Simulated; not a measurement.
Field-gradient calculation of MoS₂

System: MoS₂ (R3m, 3 atoms in the cell).
Method: DFT, PBE, PAW with the program's default frozen-core files, scalar-relativistic, no spin polarisation.

The structure derives from an entry of the Crystallography Open Database. Its volume is 0.96 times that of the source entry. It belongs to a series of runs on one base structure; here: volume scaled by 0.96, PAW files. Figures and captions count atoms from 1; the log counts them from 0 in places.

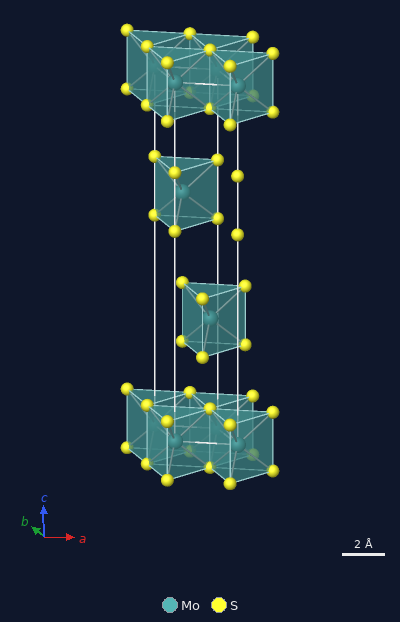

**Figure 1.** The structure (polyhedral view of the cell 3 times as large as that of the calculation, set on its symmetry axes, seen slightly off an axis; polyhedra are completed across the faces of the cell).

Input:
```yaml
crystal:
  lattice:
    - [1.5601261102, 0.9007392297, 6.0405721524]
    - [-1.5601261102, 0.9007392297, 6.0405721524]
    - [0.0, -1.8014784593, 6.0405721524]
  atoms:
    - { symbol: Mo, position: [0.0, 0.0, 0.0] }
    - { symbol: S, position: [0.7484, 0.7484, 0.7484] }
    - { symbol: S, position: [0.5849, 0.5849, 0.5849] }
kpoints:
  mp_grid: { grid: [13, 13, 13] }
scf:
  occupations: { method: fermi_dirac, width: 0.05 }
hamiltonian:
  xc: pbe
  pseudopotentials: { kind: paw }
output:
  forces: true
  stress: true
  eigenvalues: true
  efg: { contact_densities: true }
  write_density: true
  write_potential: true
  elf: true
  volumetric_format: npy
```

Hardware: 1 thread of Intel Xeon (Sapphire Rapids), 64 GiB of memory available, shared host.

Command:
```bash
dft run input.yaml --threads 1 --pin off --max-ram 4096MiB --backend cpu --events-out ev --progress --plain --runs-dir out
```

The program's output:
```
basis.fft_grid_basis auto: the FFT boxes are laid along the combinations [[1, -1, 0], [0, 1, 0], [0, -1, 1]] of the cell's own vectors, 3.120, 6.303 and 3.120 Å long. The dense box has 24×45×24 points. Along the cell's own vectors, as sized, it would have 45×45×45, 3.52 times as many. Of the 6 symmetry operations that the crystal satisfies within crystal.symmetry.tolerance (time reversal apart; of a slab, those that keep its plane) the dense box along the cell's own vectors carries 6, and the one as laid loses 4 of those. basis.fft_grid_basis: typed keeps the cell's own vectors: state it where this run's energies or levels are differenced outside the engine with another run's, or held beside a run that keeps those vectors. Those combinations have planes normal to reciprocal vector 3, as the cell's own vectors have. Each planar average written beside output.write_density, output.write_potential has a row for each plane of the box: 24. The volumetric files lie along those combinations, not along the cell's own vectors: a cube or XSF file states them, and fields.json those of NumPy files.
Mo: output.efg is read without spin–orbit coupling, which moves field gradients at and beside such atoms by some per cent and up to a factor of two; PAW files take it under magnetization.noncollinear and magnetization.spin_orbit
Engine: dft, x86_64-unknown-linux-gnu
Pseudopotentials: kind: paw
Pseudopotential: Mo, paw, valence charge 14, recommended cutoff 420 eV (normal), Mo.paw
Pseudopotential: S, paw, valence charge 6, recommended cutoff 420 eV (normal), S.paw
Functional definition: PBE
  parameter kappa = 0.804
  parameter beta = 0.06672455060314922
  exchange = pbe_x(kappa = kappa, mu = beta*pi^2/3)
  correlation = pbe_c(beta = beta)
Crystal: 3 atoms, lattice volume = 50.932 Å³
Basis set: ecut = 420 eV, 987 PW (Γ), FFT grids on a1−a2, a2, −a2+a3, exchange–correlation on 48×90×48 points (8 copies of the dense FFT grid, shifted against one another)
Bands: 17, of which v1, the nominal top of the filled ones, is band 13 counted from 1 (12 counted from 0)
Symmetry: 6 space group operations
Space group: R3m (ITA 160), of the structure as read, at distance tolerance 3.7e-5 Å
k-points: 231 of 2197 (time reversal used)
Non-local potential: Mo, projectors of the file, l = 0: 3, l = 1: 2, l = 2: 2, l = 3: 1
Non-local potential: S, projectors of the file, l = 0: 2, l = 1: 2, l = 2: 2
PAW form: soft (Blöchl's): semilocal exchange-correlation on the pseudo side does not see the compensation charge
PAW one-centre angular grid: Mo, 590 points (default); XC on 64 Gauss nodes
PAW one-centre angular grid: S, 110 points (default); XC on 64 Gauss nodes
Initial density: superposition of atomic densities (neutral atoms: chi_scale 0, normalization atom), corrected by the library's trained network
Initial wavefunctions: pseudopotential atomic-orbital guess
Functional: x = pbe(κ = 0.804, μ = 0.2195149727645171), c = pbe(β = 0.06672455060314922)
SCF iter   1: F=—  HF=-6762.506135 eV  |F-HF|=—  |Δ(HF+E_count)|=         —  Δρ=6.05e-3  dr2=4.84e-3  ethr=1.77e-3  ⟨swp⟩=6.0  Hψ=22326  notcnv=0
preconditioner: auto → none  [insulator: Δε(μ)=0.743 eV  Ē_g=8.647 eV  σ=0.050 eV  W_gap=1.00  n_scr=16 (ndim 8)  ℏωp=22.1 eV  f_vac=0.017  D(μ)=0.00/eV (n_scr^D=0)  ε∞_Penn≈7.5]
SCF iter   2: F=—  HF=-6762.509293 eV  |F-HF|=—  |Δ(HF+E_count)|=   3.16e-3  Δρ=3.10e-3  dr2=1.11e-3  ethr=1.86e-5  ⟨swp⟩=2.0  Hψ=7878  notcnv=0
SCF iter   3: F=—  HF=-6762.511403 eV  |F-HF|=—  |Δ(HF+E_count)|=   2.11e-3  Δρ=9.14e-4  dr2=4.91e-4  ethr=4.28e-6  ⟨swp⟩=2.2  Hψ=6021  notcnv=0
SCF iter   4: F=—  HF=-6762.511539 eV  |F-HF|=—  |Δ(HF+E_count)|=   1.36e-4  Δρ=6.10e-4  dr2=5.11e-4  ethr=1.89e-6  ⟨swp⟩=2.0  Hψ=5536  notcnv=0
SCF iter   5: F=—  HF=-6762.511463 eV  |F-HF|=—  |Δ(HF+E_count)|=   7.68e-5  Δρ=9.75e-5  dr2=6.54e-6  ethr=1.89e-6  ⟨swp⟩=2.4  Hψ=4971  notcnv=0
SCF iter   6: F=—  HF=-6762.511516 eV  |F-HF|=—  |Δ(HF+E_count)|=   5.38e-5  Δρ=5.77e-5  dr2=4.17e-6  ethr=2.51e-8  ⟨swp⟩=2.0  Hψ=5884  notcnv=0
SCF iter   7: F=—  HF=-6762.511516 eV  |F-HF|=—  |Δ(HF+E_count)|=   1.60e-7  Δρ=1.69e-5  dr2=3.75e-7  ethr=1.60e-8  ⟨swp⟩=2.5  Hψ=5553  notcnv=0
SCF iter   8: F=-6762.511516 eV  HF=-6762.511516 eV  |F-HF|=5.88e-9  |Δ(HF+E_count)|=   3.25e-8  Δρ=6.12e-6  dr2=2.70e-8  ethr=3.85e-10  ⟨swp⟩=10.1  Hψ=27596  notcnv=0
SCF 1 converged in 8 iterations: F = -6762.511516 eV  dr2 = 2.70e-8
  greatest PAW one-centre occupation: 0.998 electrons in one spin orbital (limit 2), on the Mo atom at site 0 (counted from 0), in its partial waves of l = 0
```

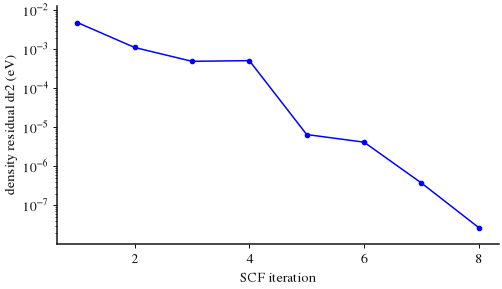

**Figure 2.** Convergence of the self-consistent field: density residual dr2 against the SCF iteration. The residual falls almost steadily, with no more than small rises.

```
SCF converged after 8 iterations
Free energy (F): -6762.511516 eV
Harris-Foulkes:  -6762.511516 eV  (|F-HF|=5.88e-9)
Internal energy: -6762.511509 eV  (E = F + TS)
E sigma→0 (E₀):  -6762.511513 eV
Entropy (-TS):   -0.000007 eV (-0.002 meV/atom)
Fermi energy:    12.280727 eV
--- Per-component energies (eV) ---
  E_band       = -139.658545
  E_kinetic    = 664.110543
  E_local      = -2003.356056  (includes V_loc(G=0)·N_el)
  E_nonlocal   = 199.856630
  E_hartree    = 781.272570
  E_xc         = -381.295968
  E_vxc        = -408.747019  (∫ρ·V_xc dr)
  E_paw        = -4402.134626  (= ΣΔE_a)
  E_vpaw       = -154.073904  (= ΣTr[D̂ρ^β])
  E_aug_tail   = 0.000037  (compensation charges beyond the density's cutoff)
  E_ewald      = -1620.964640
  E_smearing   = -0.000007  (= −TS)
  E_closure    = -0.000000  (closes the sum)
  Σ components = -6762.511516   (vs F -6762.511516, Δ=0.00e0)
--- Forces (eV/Å), atoms counted from 1 ---
  atom   1  Mo     0.00000000    -0.00000000    -0.00248189
  atom   2  S     -0.00000000     0.00000000     2.10614837
  atom   3  S      0.00000000    -0.00000000    -2.10365721
  max |Σ_I F_I| component: 9.26e-6 eV/Å
--- Stress (GPa, compression-positive) ---
       14.469658       0.000000       0.000000
        0.000000      14.469658       0.000000
        0.000000       0.000000      22.429300
  P = ⅓ Tr σ = 17.1229 GPa (171.229 kbar)
--- PAW observables at the nuclei: V_zz in 10²¹ V/m², potentials from the cell's mean, atoms counted from 1 ---
  atom   1  Mo V_zz =    -9.524921   η = 0.0000   by run symmetry: allowed
            electrostatic potential = -6352.325695 V   contact ρ = 595258.412753 e/Å³
  atom   2  S  V_zz =    -6.688339   η = 0.0000   by run symmetry: allowed
            electrostatic potential = -1637.672374 V   contact ρ = 19770.531165 e/Å³
  atom   3  S  V_zz =    -6.532859   η = 0.0000   by run symmetry: allowed
            electrostatic potential = -1637.667457 V   contact ρ = 19770.572599 e/Å³
--- Band table (eV; the first three rows and the last of 231) ---
  k-point 0: bands = ["-49.7398", "-23.9595", "-23.6928", "-23.6928", "-3.7128", "-1.7238", "4.4248", "7.9036", "7.9036", "9.1814", "9.1814", "10.6139", "10.6796", "13.9214", "13.9214", "14.5178", "14.5178"]
  k-point 1: bands = ["-49.7369", "-23.9536", "-23.7216", "-23.6992", "-3.6130", "-1.7009", "4.5335", "7.7119", "8.0096", "8.8562", "9.0279", "10.5963", "10.8316", "13.8531", "14.0992", "14.1919", "14.4050"]
  k-point 2: bands = ["-49.7288", "-23.9374", "-23.8008", "-23.7169", "-3.3271", "-1.6350", "4.8158", "7.2677", "8.2089", "8.3114", "8.6564", "10.5203", "10.8050", "13.5688", "13.9555", "14.1152", "14.5363"]
  k-point 230: bands = ["-49.7369", "-23.9537", "-23.7216", "-23.6992", "-3.3876", "-2.1084", "5.4867", "7.6999", "7.9958", "8.0112", "9.0544", "9.4167", "11.7963", "13.8846", "14.1779", "14.2856", "14.2961"]
```

File rho_z.tsv:
```
# z_ang	rho[e/angstrom^3]
# format = dft-planar-average/11
# lattice	1.560126110	0.900739230	6.040572152
# lattice	-1.560126110	0.900739230	6.040572152
# lattice	0.000000000	-1.801478459	6.040572152
# sites	3
# site	42	0.000000000	0.000000000	0.000000000
# site	16	0.000000000	0.000000000	13.562292597
# site	16	0.000000000	0.000000000	10.599391956
0.000000	7.550127e-1
0.262645	7.065906e-1
0.525290	6.396038e-1
0.787935	5.568160e-1
1.050580	4.663395e-1
1.313225	3.824153e-1
1.575870	3.196251e-1
1.838514	2.863075e-1
2.101159	2.815314e-1
2.363804	2.966863e-1
2.626449	3.214670e-1
2.889094	3.490215e-1
3.151739	3.761950e-1
3.414384	4.021055e-1
3.677029	4.271923e-1
3.939674	4.525841e-1
4.202319	4.814502e-1
4.464964	5.196691e-1
4.727609	5.717837e-1
4.990254	6.358709e-1
5.252898	7.020584e-1
5.515543	7.555050e-1
5.778188	7.835928e-1
6.040833	7.822802e-1
```

File v_z.tsv:
```
# z_ang	v_es[eV]	v_tot[eV]
# format = dft-planar-average/11
# xc	pbe
# density_cutoff_ev	1680
# datasets	Mo=:simpson_from_first_knot:soft	S=:simpson_from_first_knot:soft
# lattice	1.560126110	0.900739230	6.040572152
# lattice	-1.560126110	0.900739230	6.040572152
# lattice	0.000000000	-1.801478459	6.040572152
# sites	3
# site	42	0.000000000	0.000000000	0.000000000
# site	16	0.000000000	0.000000000	13.562292597
# site	16	0.000000000	0.000000000	10.599391956
0.000000	2.590494e0	-8.836377e0
0.262645	3.660441e0	-7.332789e0
0.525290	4.812735e0	-5.731946e0
0.787935	6.013572e0	-4.110614e0
1.050580	7.251840e0	-2.513561e0
1.313225	8.448649e0	-1.043557e0
1.575870	9.451674e0	1.197794e-1
1.838514	1.005780e1	7.448409e-1
2.101159	1.013732e1	6.958024e-1
2.363804	9.731496e0	3.200002e-2
2.626449	8.993682e0	-1.072177e0
2.889094	8.042347e0	-2.463815e0
3.151739	6.942574e0	-4.011057e0
3.414384	5.783218e0	-5.565514e0
3.677029	4.694461e0	-6.994308e0
3.939674	3.744341e0	-8.254125e0
4.202319	2.899189e0	-9.371660e0
4.464964	2.130685e0	-1.034859e1
4.727609	1.492199e0	-1.112638e1
4.990254	1.062975e0	-1.161885e1
5.252898	8.634884e-1	-1.176693e1
5.515543	8.807745e-1	-1.156236e1
5.778188	1.143612e0	-1.101312e1
6.040833	1.714191e0	-1.010134e1
```

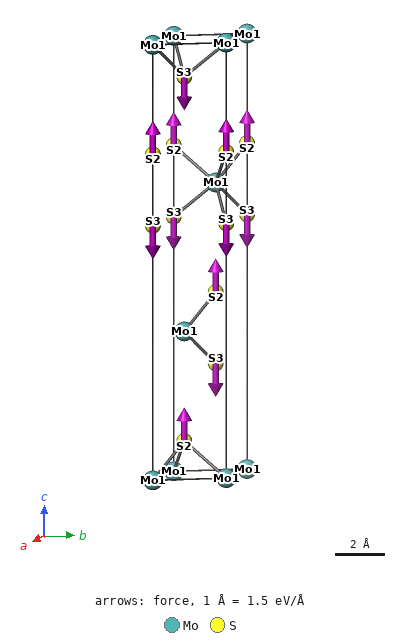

**Figure 3.** Forces on the atoms as pink arrows (ball-and-stick view of the cell 3 times as large as that of the calculation, set on its symmetry axes, seen slightly off an axis; atoms are numbered from 1 in the order of the input); the smallest are left out. The largest act on S2 (2.11 eV/Å); S3 (2.10 eV/Å). The geometry is not a stationary point of this energy.

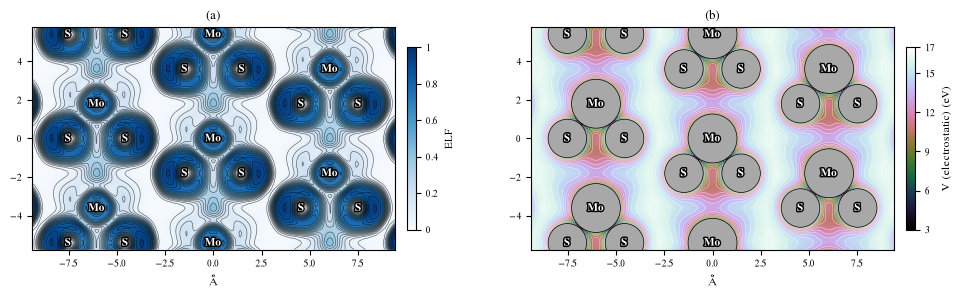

**Figure 4.** (a) ELF; (b) electrostatic potential (local pseudopotential plus Hartree) felt by an electron on the (110) plane of the conventional cell. Grey discs, where drawn, cover atomic cores. Mo–S (2.33 Å): the ELF is about 0.45 at the midpoint. The strong features right at Mo lie inside the PAW spheres (semicore, d or f shells) and say nothing about bonding. Outside the cores the potential energy rises away from the atoms and is highest about 2.3 Å from the nearest atoms; outside the discs it spans about 13 eV, and its zero is arbitrary. The fields are those of the smooth PAW valence density.

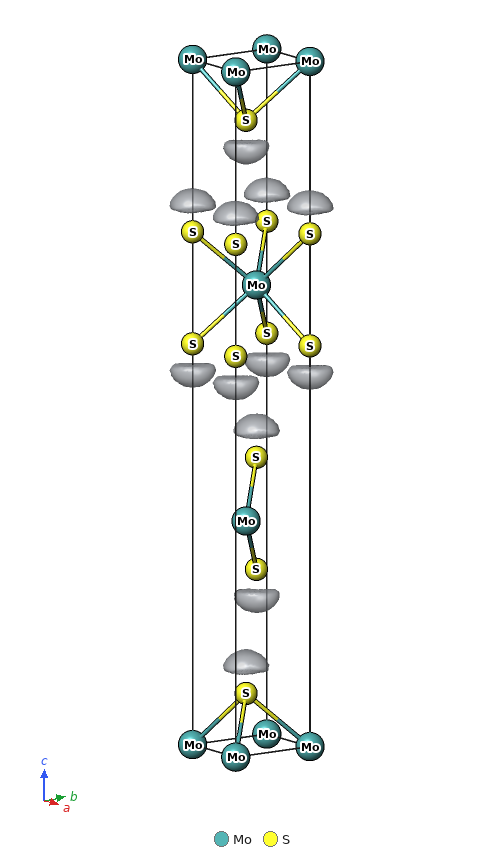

**Figure 5.** Isosurface of the electron localisation function at 0.9 (grey), seen slightly off an axis. Only the valence region is drawn (cores and ρ < 0.01 e/Å³ removed). Sticks mark near contacts. The outline is the cell set on symmetry axes. Profiles from the grid: Mo–S (2.33 Å): the ELF is about 0.45 at the midpoint.

Summary:

- outcome: converged
- space group (tolerance 0.01 Å): R3m (160)
- electrons treated: 26
- free energy: −6762.5115 eV
- Fermi energy: 12.281 eV
- pressure: 17.12 GPa
- field gradient V_zz (10²¹ V/m²): Mo −9.52, S −6.69, S −6.53
- largest force (length of the vector): 2.106 eV/Å
- wall time: 23 s
- peak memory: 0.57 GiB

Notes:

The program warns: the field gradients leave out spin–orbit coupling. The cell is under a pressure of 17.1 GPa at this level, so it is not at its volume of zero pressure.
